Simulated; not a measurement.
System: a (111) slab cut from NbN (Fm-3m), ended by N above and Nb below, 6 atoms in the cell. Starting structure of the relaxation:

```cif
data_structure
_symmetry_space_group_name_H-M 'P 1'
_symmetry_Int_Tables_number 1
_cell_length_a 3.0975
_cell_length_b 3.0975
_cell_length_c 23.3227
_cell_angle_alpha 90.000
_cell_angle_beta 90.000
_cell_angle_gamma 120.000
_cell_volume 193.79
loop_
_atom_site_label
_atom_site_type_symbol
_atom_site_fract_x
_atom_site_fract_y
_atom_site_fract_z
_atom_site_occupancy
Nb1 Nb 0.33333 0.66667 0.36445 1
N1 N 0.66667 0.33333 0.41867 1
Nb2 Nb 0.00000 0.00000 0.47289 1
N2 N 0.33333 0.66667 0.52711 1
Nb3 Nb 0.66667 0.33333 0.58133 1
N3 N 0.00000 0.00000 0.63555 1
```

Method: DFT PBEsol, scalar-relativistic, plane waves, PAW, no spin polarisation, 9×9×1 k mesh, 420 eV cutoff, Gaussian smearing of 0.1 eV.

What does the potential across the slab give for the work function?

The work function is 5.71 eV at the right face and 4.91 eV at the left. The vacuum level is 0.80 eV higher at the right than at the left, so the slab carries a dipole along its normal; the ramp in the vacuum, at or near the edge of the plot, is the dipole correction that keeps each side flat. The outermost atoms are 6.1 Å apart, which leaves 17.3 Å of vacuum in a cell 23.3 Å high.

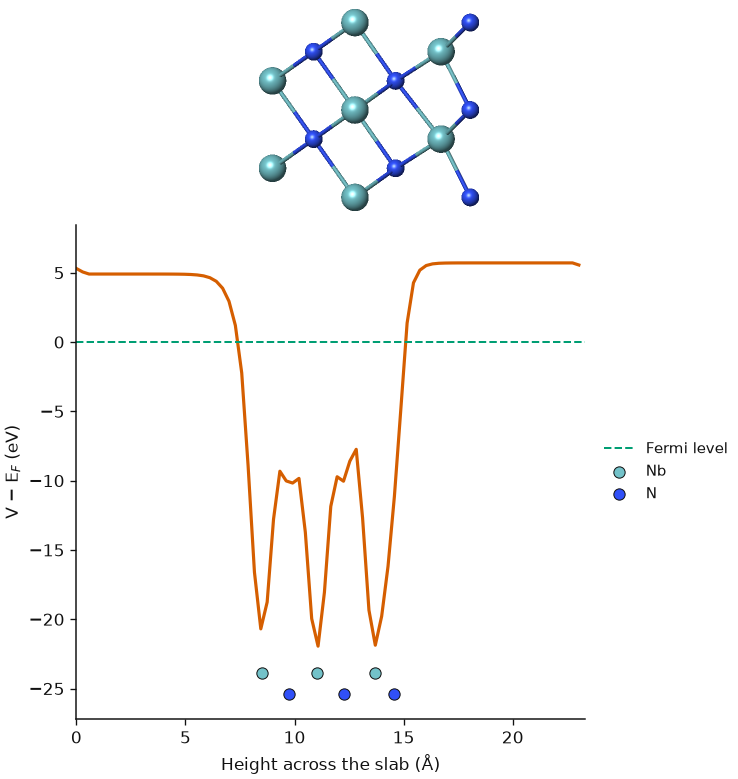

Plane-averaged electrostatic potential energy of an electron across the slab; circles at the bottom mark the heights of the atoms (positions after relaxation). The structure is drawn too.

Timing: a run of the PBEsol relaxation behind this (6 atoms in its input) took 31 s (wall time) on one thread of Arm Neoverse V2, with a peak memory of 0.4 GiB. Launch command: `dft run input.yaml --threads 1 --pin off --max-ram 2560MiB --backend cpu --events-out ev --progress --plain --runs-dir out`. The host was shared, so the time is rough. The program was a development build.
